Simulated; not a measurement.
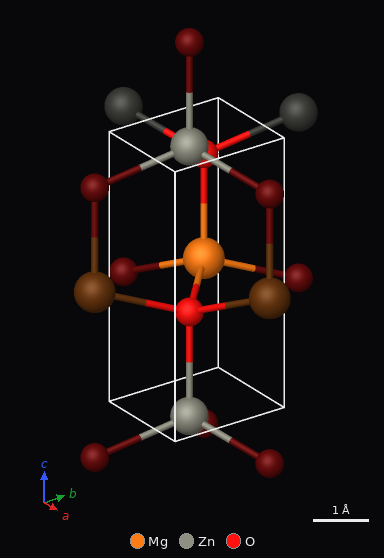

View slightly off an axis, drawn as a ball-and-stick model. The parallelepiped is the conventional unit cell. Neighbours across the faces are drawn wherever a bond reaches them, in fainter colours.

MgZnO₂, space group P3m1 (No. 156), a = 3.261 Å, b = 3.261 Å, c = 5.129 Å, α = 90.00°, β = 90.00°, γ = 120.00°. It derives from a structure listed in the Materials Project. Earlier steps of the study may have refined or changed the cell and positions. The program was used for an electronic-structure calculation on it.

This one geometry was computed with an electronic-structure code (DFT, plane waves, PAW) at three levels of theory: PBE, r2SCAN and HSE06. It was relaxed beforehand with r2SCAN.

Question: Which level gives the highest pressure at this volume, and what does that say about its equilibrium volume?

Answer: Highest: PBE (4.9 GPa), which points to the largest equilibrium volume. Lowest, with the smallest volume: r2SCAN (0.0 GPa). Levels within 0.5 GPa of each other can't be told apart.

Question: How does the band gap change with the level of theory?

Answer: PBE: a gap of 1.82 eV, direct; r2SCAN: a gap of 2.31 eV, direct; HSE06: a gap of 3.54 eV, direct.

Question: Collect the results in a table.

Answer:
| level | cutoff (eV) | k-mesh of the run's cell | gap (eV) | pressure (GPa) |
| --- | --- | --- | --- | --- |
| PBE | 420 | 12×12×6 | 1.82 | 4.9 |
| r2SCAN | 500 | 12×12×6 | 2.31 | 0.0 |
| HSE06 | 420 | 6×6×4 | 3.54 | 0.8 |

Gaps are taken on the k-mesh, the band path or extra points of each run.

Wall times with 4 atoms in the input: PBE single point, 3.3 s; r2SCAN single point, 7.5 s; HSE06 single point, 32 s. They ran on 4 threads of Arm Neoverse V1. Launch command: `dft run input.yaml --threads 4 --pin off --max-ram 4608MiB --backend cpu --events-out ev --progress --plain --runs-dir out`. Each time covers all that its run computed. The hosts were shared, so the times are rough. The program was a development build.
